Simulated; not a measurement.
## Phonon calculation of WN₂

The run: phonon calculation of WN₂ (R-3m, 3 atoms in the cell). Method and program: DFT r2SCAN+D3(BJ), scalar-relativistic, plane waves, PAW.

The structure derives from an entry of the Crystallography Open Database. The run did not end well. It belongs to a series of runs on one base structure; here: zone-centre phonons and field response. Figures and captions count atoms from 1; the log counts them from 0 in places.

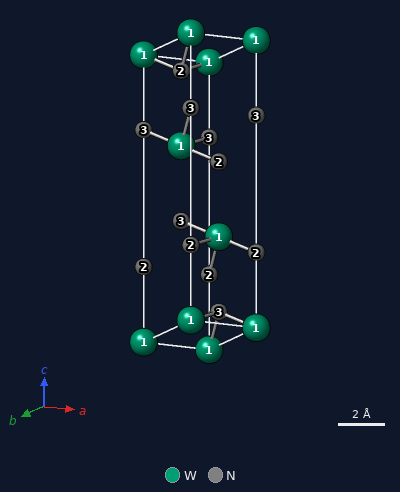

**Figure 1.** The input geometry (ball-and-stick view of the cell 3 times as large as that of the calculation, set on its symmetry axes, seen at an oblique angle; atoms are numbered from 1 in the order of the input).

## Input
```yaml
crystal:
  lattice:
    - [1.5018439229, 0.8670899931, 4.7674888448]
    - [-1.5018439229, 0.8670899931, 4.7674888448]
    - [0.0, -1.7341799863, 4.7674888448]
  atoms:
    - { symbol: W, position: [0.0, 0.0, 0.0] }
    - { symbol: "N", position: [0.2616072386, 0.2616072386, 0.2616072386] }
    - { symbol: "N", position: [0.7383927614, 0.7383927614, 0.7383927614] }
basis:
  ecutwfc: 500
kpoints:
  mp_grid: { grid: [12, 12, 12] }
hamiltonian:
  xc: r2scan
  dispersion: d3bj
scf:
  occupations: { method: fixed }
output:
  eigenvalues: true
phonons:
  method: dfpt
  dielectric: true
  rigid_motions: translations
  eigenvectors: true
```

Machine: 1 thread of Intel Xeon (Sapphire Rapids), 32 GiB of memory available, shared host.

Run as:
```bash
dft run input.yaml --threads 1 --pin off --max-ram 3072MiB --backend cpu --events-out ev --progress --plain --runs-dir out
```

## What the program printed
```
Warning: the engine holds no damping parameters fitted to this dispersion correction and functional, so the run takes those fitted to r2scan beside the three-body term, which d3bj leaves out (hamiltonian.dispersion, under Limitations)
Engine: dft, x86_64-unknown-linux-gnu
Pseudopotentials: kind: paw
Pseudopotential: W, paw, valence charge 14, recommended cutoff 500 eV (meta_gga), W.paw
Pseudopotential: N, paw, valence charge 5, recommended cutoff 500 eV (meta_gga), N.paw
Functional definition: r2SCAN
  parameter k0 = 0.174
  parameter k1 = 0.065
  parameter a1 = 4.9479
  exchange = r2scan_x(k0 = k0, k1 = k1, a1 = a1)
  correlation = r2scan_c
Crystal: 3 atoms, lattice volume = 37.250 Å³
Basis set: ecut = 500 eV, 965 PW (Γ), exchange–correlation on 200×200×200 points (125 copies of the dense FFT grid, shifted against one another)
Bands: 16, of which v1, the nominal top of the filled ones, is band 12 counted from 1 (11 counted from 0)
Symmetry: 12 space group operations
k-points: 476 of 1728 (irreducible under 2 space group operations, time reversal used)
Non-local potential: W, projectors of the file, l = 0: 3, l = 1: 2, l = 2: 2, l = 3: 1
Non-local potential: N, projectors of the file, l = 0: 2, l = 1: 2, l = 2: 1
PAW form: soft (Blöchl's): semilocal exchange-correlation on the pseudo side does not see the compensation charge
PAW frozen core: W, regenerated for the run's functional (the file was generated under x = pbe(κ = 0.804, μ = 0.2195149727645171), c = pbe(β = 0.06672455060314922))
PAW frozen core: N, regenerated for the run's functional (the file was generated under x = pbe(κ = 0.804, μ = 0.2195149727645171), c = pbe(β = 0.06672455060314922))
PAW one-centre angular grid: W, 590 points (default); XC on 160 Gauss nodes
PAW one-centre angular grid: N, 302 points (default); XC on 160 Gauss nodes
Initial density: superposition of atomic densities (neutral atoms: chi_scale 0, normalization atom), corrected by the library's trained network
Initial wavefunctions: pseudopotential atomic-orbital guess
Functional: x = r2scan, c = r2scan; τ floored in thin density (d = 2e-4 eV/Å³)
SCF iter   1: F=—  HF=-11167.112303 eV  |F-HF|=—  |Δ(HF+E_count)|=         —  Δρ=1.55e-2  dr2=1.41e-1  dr2_τ=2.70e-1  ethr=1.77e-3  ⟨swp⟩=5.0  Hψ=37053  notcnv=0  defer=920
preconditioner: auto → none  [insulator: Δε(μ)=0.485 eV  Ē_g=10.514 eV  n_scr=8 (ndim 8)  ℏωp=24.3 eV  f_vac=0.072  ε∞_Penn≈6.4]
SCF iter   2: F=—  HF=-11167.166265 eV  |F-HF|=—  |Δ(HF+E_count)|=   5.40e-2  Δρ=1.87e-2  dr2=1.59e-1  dr2_τ=2.63e-2  ethr=5.86e-4  ⟨swp⟩=2.4  Hψ=16036  notcnv=0  defer=930
SCF iter   3: F=—  HF=-11167.138402 eV  |F-HF|=—  |Δ(HF+E_count)|=   2.79e-2  Δρ=5.76e-3  dr2=8.18e-3  dr2_τ=7.31e-4  ethr=5.86e-4  ⟨swp⟩=2.0  Hψ=11134  notcnv=0  defer=945
SCF iter   4: F=—  HF=-11167.138248 eV  |F-HF|=—  |Δ(HF+E_count)|=   1.53e-4  Δρ=1.64e-3  dr2=3.42e-4  dr2_τ=7.77e-5  ethr=3.41e-5  ⟨swp⟩=2.0  Hψ=11366  notcnv=0  defer=952
SCF iter   5: F=—  HF=-11167.138354 eV  |F-HF|=—  |Δ(HF+E_count)|=   1.06e-4  Δρ=2.82e-4  dr2=8.58e-6  dr2_τ=1.40e-6  ethr=1.42e-6  ⟨swp⟩=2.1  Hψ=11993  notcnv=0  defer=952
SCF iter   6: F=—  HF=-11167.138366 eV  |F-HF|=—  |Δ(HF+E_count)|=   1.20e-5  Δρ=8.28e-5  dr2=2.19e-6  dr2_τ=2.51e-7  ethr=3.58e-8  ⟨swp⟩=2.0  Hψ=13023  notcnv=0  defer=111
SCF iter   7: F=—  HF=-11167.138365 eV  |F-HF|=—  |Δ(HF+E_count)|=   1.27e-6  Δρ=2.06e-5  dr2=1.20e-7  dr2_τ=4.06e-9  ethr=9.10e-9  ⟨swp⟩=2.9  Hψ=12999  notcnv=0  defer=29
SCF iter   8: F=—  HF=-11167.138365 eV  |F-HF|=—  |Δ(HF+E_count)|=   2.23e-8  Δρ=3.23e-6  dr2=2.72e-9  dr2_τ=2.17e-10  ethr=5.01e-10  ⟨swp⟩=2.8  Hψ=12862  notcnv=0  defer=29
SCF iter   9: F=-11167.138365 eV  HF=-11167.138365 eV  |F-HF|=1.27e-11  |Δ(HF+E_count)|=  2.55e-11  Δρ=2.75e-7  dr2=2.56e-11  dr2_τ=4.73e-12  ethr=1.00e-12  ⟨swp⟩=9.1  Hψ=57098  notcnv=0
SCF 1 converged in 9 iterations: F = -11167.138365 eV  dr2 = 2.56e-11
  greatest PAW one-centre occupation: 0.999 electrons in one spin orbital (limit 2), on the W atom at site 0 (counted from 0), in its partial waves of l = 0
```

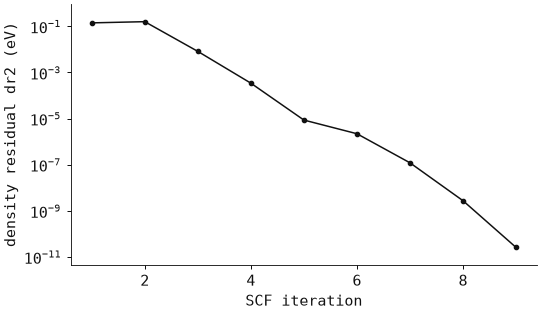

**Figure 2.** Convergence of the self-consistent field: density residual dr2 against the SCF iteration. The run ended after 9 iterations.

```
NSCF: frozen V_eff on 5 k-points
DFPT response loops at Γ: preconditioner auto → Resta (q_TF=auto, 2.536 Å⁻¹)  ε∞=15.0 (no band partly filled); β = 1.00, the filter's whole step (`scf.mixing.beta` (0.50) is not read by the response loops at its default; to damp them type it under 1.00, their step now; it binds the ground state too); Broyden in place of MSR1
```

## Outcome

| quantity | value |
| --- | --- |
| outcome | stopped at the time limit |
| space group (tolerance 0.01 Å) | R-3m (166) |
| wall time | 14 min |
| peak memory | 2.9 GiB |

## Diagnosis

The run was cut off by its time limit, so the output is incomplete. Notes on the run: the dispersion correction has no parameters fitted for this combination and takes those fitted for r2SCAN with other terms.
